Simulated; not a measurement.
# A series of single points on SnS2

System: SnS2 (P6₃mc, 6 atoms in the cell).
Method: Kohn-Sham DFT of a periodic cell, LDA, all-electron LAPW, scalar-relativistic, no spin polarisation.

The 7 runs differ only in the geometry, by an even scaling of the cell at fixed fractional positions. The structure derives from a Materials Project entry.

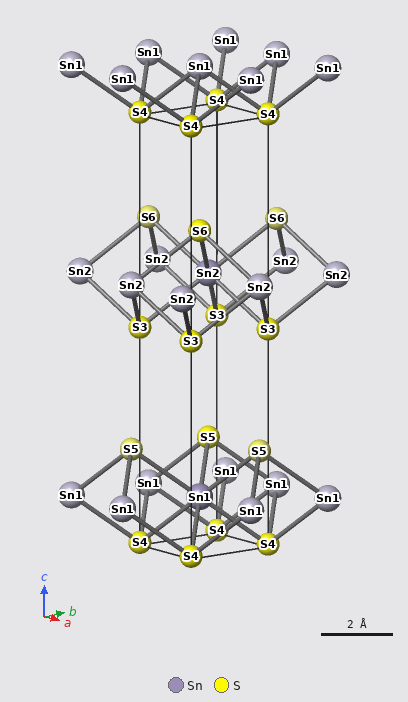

Figure 1. The structure of run 4 (ball-and-stick view of the cell of the calculation, seen slightly off an axis; neighbours outside the cell are drawn fainter; atoms are numbered from 1 in the order of the input). An atom can appear more than once, as a periodic image.

### Input of run 4
```yaml
crystal:
  lattice:
    - [3.6758468805, 0.0, 0.0]
    - [-1.8379234402, 3.1833767789, 0.0]
    - [0.0, 0.0, 12.33894862]
  atoms:
    - { symbol: Sn, position: [0.6666666667, 0.3333333333, 0.12501007] }
    - { symbol: Sn, position: [0.3333333333, 0.6666666667, 0.62501007] }
    - { symbol: S, position: [0.0, 0.0, 0.50658781] }
    - { symbol: S, position: [0.0, 0.0, 0.00658781] }
    - { symbol: S, position: [0.3333333333, 0.6666666667, 0.24340412] }
    - { symbol: S, position: [0.6666666667, 0.3333333333, 0.74340412] }
kpoints:
  mp_grid: { grid: [8, 8, 3] }
scf:
  occupations: { method: fermi_dirac, width: 0.05 }
hamiltonian:
  xc: lda
  pseudopotentials: { kind: all_electron, lapw: { basis_error: 0.002 } }
output:
  forces: true
  stress: true
  eigenvalues: true
```

Command:
```bash
dft run input.yaml --threads 4 --pin off --max-ram 12288MiB --backend cpu --events-out ev --progress --plain --runs-dir out
```

Run 3 differs from it as follows:
```diff
-    - [3.6758468805, 0.0, 0.0]
-    - [-1.8379234402, 3.1833767789, 0.0]
-    - [0.0, 0.0, 12.33894862]
+    - [3.6511760239, 0.0, 0.0]
+    - [-1.8255880119, 3.1620111903, 0.0]
+    - [0.0, 0.0, 12.2561343891]
```

### Results, with one run withheld

| run | volume per atom (Å³) | free energy per atom, from the lowest run given (meV) | pressure (GPa) | gap on the mesh (eV) |
| --- | --- | --- | --- | --- |
| 1 | 22.620 | 5.42 | 2.76 | 1.33 |
| 2 | 23.102 | 0.00 | 0.89 | 1.29 |
| 3 | 23.583 | ? | ? | ? |
| 4 | 24.064 | 4.48 | −2.25 | 1.22 |
| 5 | 24.546 | 13.26 | −3.57 | 1.18 |
| 6 | 25.027 | 25.76 | −4.73 | 1.14 |
| 7 | 25.508 | 41.56 | −5.76 | 1.11 |

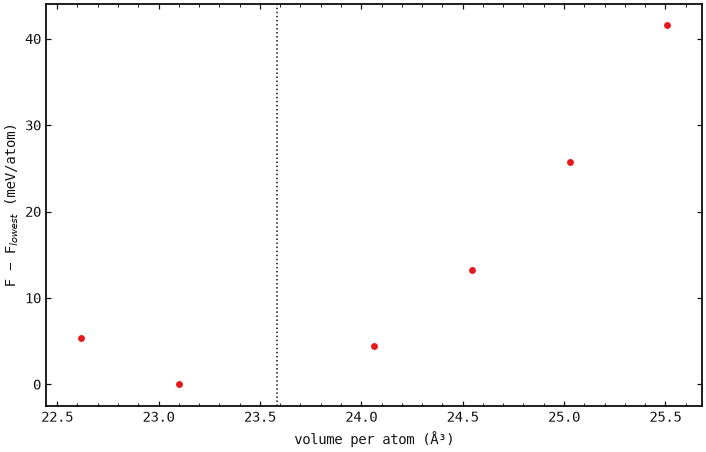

Figure 2. Free energy per atom of the runs given; the dotted line marks run 3.

Estimate the energy of run 3 from the others.

A cubic polynomial in V^(−2/3) (the Birch–Murnaghan form), fitted to the 6 runs given, misses them by at most 0.01 meV per atom. With x = V^(−2/3) − 0.11983 Å⁻², it reads F = 5.1028 − 4475.8 x + 8.5997e+05 x² + 2.4846e+06 x³ (meV per atom). At run 3 it gives −0.11 meV per atom, and the run itself gives −0.12. The slope of the fit gives a pressure −dF/dV of −0.78 GPa there, and the run prints −0.77 GPa. The fit has its minimum at 23.351 Å³ per atom, where V d²F/dV² gives 80.3 GPa. Cell shape and fractional positions are held, so this is the stiffness under even scaling; the relaxed bulk modulus wasn't computed and can be far lower in a crystal of layers, chains or molecules like this one. The gap on the mesh goes, without turning, from 1.33 eV in run 1 to 1.11 eV in run 7; run 3 has 1.26 eV. These are gaps of this functional on this mesh, which can miss the band edges; they aren't the measured gap.

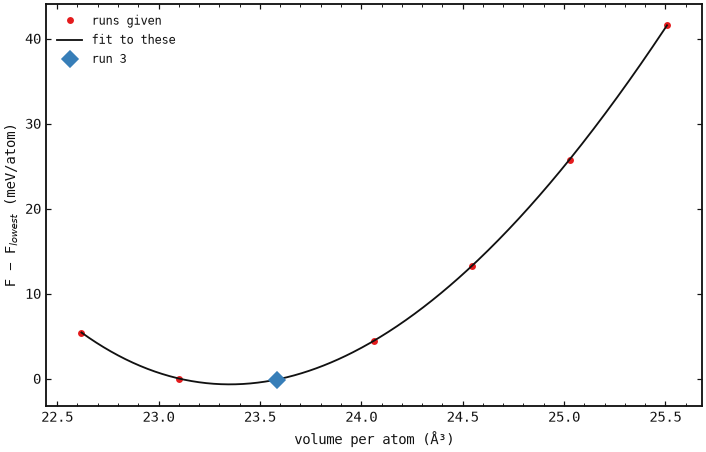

Figure 3. The fit and the withheld run.

### Output, shortened to warnings, some set-up lines, iterations and results (run 3)
```
Basis set: ecut = 219.389333754215 eV, 1067 PW (Γ), exchange–correlation at level 2
Symmetry: 12 space group operations
k-points: 20 of 192 (time reversal used)
Initial density: superposition of atomic densities (chi_scale 0.1, normalization cell, long waves kept (reshape's long-wave potential 0.19 eV rms))
[...]
SCF iter   1: F=—  HF=-379214.170412 eV  |F-HF|=—  |Δ(HF+E_count)|=         —  Δρ=3.47e-2  dr2=2.61e0  ethr=2.61e-3  ⟨swp⟩=2.0  Hψ=8277  notcnv=0
SCF iter   2: F=—  HF=-379213.190002 eV  |F-HF|=—  |Δ(HF+E_count)|=   9.80e-1  Δρ=1.40e-2  dr2=3.09e-1  ethr=2.61e-3  ⟨swp⟩=3.0  Hψ=3570  notcnv=0
SCF iter   3: F=—  HF=-379213.108591 eV  |F-HF|=—  |Δ(HF+E_count)|=   8.14e-2  Δρ=6.66e-3  dr2=7.16e-2  ethr=3.09e-4  ⟨swp⟩=2.0  Hψ=3440  notcnv=0
SCF iter   4: F=—  HF=-379213.096067 eV  |F-HF|=—  |Δ(HF+E_count)|=         —  Δρ=1.24e-3  dr2=2.46e-3  ethr=2.50e-6  ⟨swp⟩=2.0  Hψ=5842  notcnv=0
SCF iter   5: F=—  HF=-379213.094952 eV  |F-HF|=—  |Δ(HF+E_count)|=   1.11e-3  Δρ=2.90e-4  dr2=1.30e-4  ethr=2.46e-6  ⟨swp⟩=2.2  Hψ=3250  notcnv=0
SCF iter   6: F=—  HF=-379213.094923 eV  |F-HF|=—  |Δ(HF+E_count)|=   2.97e-5  Δρ=1.17e-4  dr2=2.12e-5  ethr=1.30e-7  ⟨swp⟩=2.0  Hψ=3240  notcnv=0
SCF iter   7: F=—  HF=-379213.094934 eV  |F-HF|=—  |Δ(HF+E_count)|=   1.17e-5  Δρ=2.64e-5  dr2=1.30e-6  ethr=2.12e-8  ⟨swp⟩=3.0  Hψ=3280  notcnv=0
SCF iter   8: F=-379213.094935 eV  HF=-379213.094935 eV  |F-HF|=1.91e-8  |Δ(HF+E_count)|=   1.07e-6  Δρ=6.60e-6  dr2=9.92e-8  ethr=1.30e-9  ⟨swp⟩=3.0  Hψ=3408  notcnv=0
SCF 1 converged in 8 iterations: F = -379213.094935 eV  dr2 = 9.92e-8
SCF converged after 8 iterations
Free energy (F): -379213.094935 eV
Harris-Foulkes:  -379213.094935 eV  (|F-HF|=1.91e-8)
Internal energy: -379213.094935 eV  (E = F + TS)
E sigma→0 (E₀):  -379213.094935 eV
Entropy (-TS):   -0.000001 eV (-0.000 meV/atom)
Fermi energy:    7.931825 eV
--- Per-component energies (eV) ---
  E_band       = -6572.060065
  E_kinetic    = 396641.230025
  E_xc         = -11361.989690
  E_electrostatic = -764492.335270  (all electrons and nuclei)
  E_smearing   = -0.000001  (= −TS)
  E_closure    = 0.000000  (closes the sum)
  E_atoms      = -379183.098635  (free atoms, spherical and without spin; not in F)
  Σ components = -379213.094935   (vs F -379213.094935, Δ=0.00e0)
  Basis errors (estimates in eV, not in F): energy 8.6e-4 per atom: plane waves 8.2e-4 (4.9e-4 summed), levels above the bands 6.8e-65, relativity 4.5e-9, radial functions 3.7e-5, core shells 1.6e-8; eigenvalues (radial functions only) 3.6e-6; not estimated: angular momenta, meshes, grids; target …
--- Forces (eV/Å), atoms counted from 1 ---
  atom   1  Sn    -0.00000000     0.00000000     0.00118658
  atom   2  Sn     0.00000000    -0.00000000     0.00118658
  atom   3  S      0.00000000     0.00000000    -0.13499020
  atom   4  S     -0.00000000    -0.00000000    -0.13499020
  atom   5  S     -0.00000000     0.00000000     0.13378948
  atom   6  S      0.00000000    -0.00000000     0.13378948
  max |Σ_I F_I| component: 2.83e-5 eV/Å
--- Stress (GPa, compression-positive) ---
       -1.009888      -0.000000       0.000000
       -0.000000      -1.009888      -0.000000
        0.000000      -0.000000      -0.302204
  P = ⅓ Tr σ = -0.7740 GPa (-7.740 kbar)
```

Time and hardware: 7 timed runs behind this (LDA single point; inputs of 6 atoms) needed 6.2 to 7 s of wall time each (median 6.7 s), on 4 threads of Intel Xeon 6975P-C (Granite Rapids). The hosts were shared with other jobs. The program was a development build.
